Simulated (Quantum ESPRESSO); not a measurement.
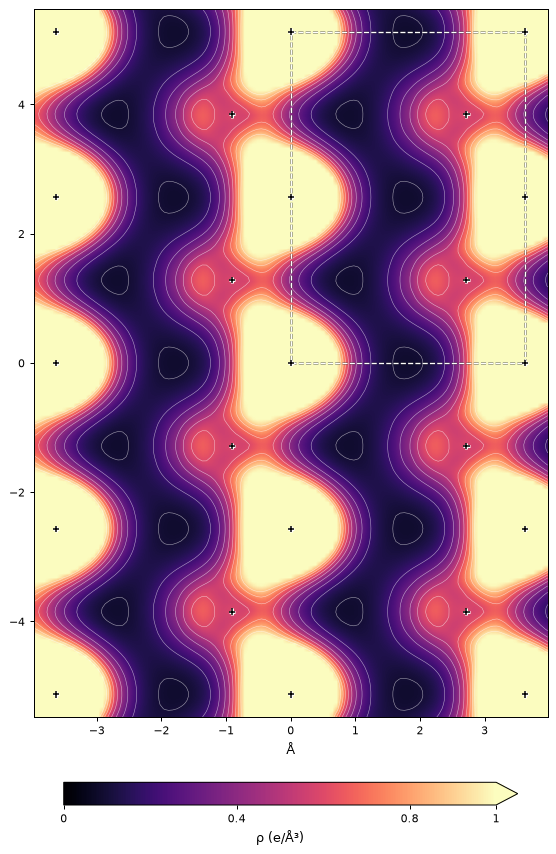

The valence charge density (pseudo) on a plane through atoms (crosses mark nuclei in the plane).

Theory: Kohn-Sham DFT of a periodic cell, PBEsol, GBRV 1.5 PBEsol (Quantum ESPRESSO 7.5).

Candidates:
A. PbS, a = 5.93 Å, b = 5.93 Å, c = 5.93 Å, α = 90.00°, β = 90.00°, γ = 90.00°. Space group Fm-3m.
B. BN, a = 3.63 Å, b = 3.63 Å, c = 3.63 Å, α = 90.00°, β = 90.00°, γ = 90.00°. Space group F-43m; a cell that goes back to a database of computed crystals (as listed there, or changed since), not necessarily the ambient phase; computed pressure about −6 GPa in this cell.
C. C, a = 3.57 Å, b = 3.57 Å, c = 3.57 Å, α = 90.00°, β = 90.00°, γ = 90.00°. Space group Fd-3m; computed pressure about −5 GPa in this cell.

Which candidate gave the map?

Candidate B: BN on the (101) plane of the conventional cell, which holds N and B. B–N (1.57 Å): ρ is about 1.4 e/Å³ halfway.

Timing: 3 timed runs behind this (PBEsol single point; inputs of 2 atoms) took 4.7 to 18 s of wall time each, on 2 MPI ranks of Arm Neoverse V1 or Intel Xeon Platinum 8175M (Skylake/Cascade Lake). The hosts were shared with other jobs.
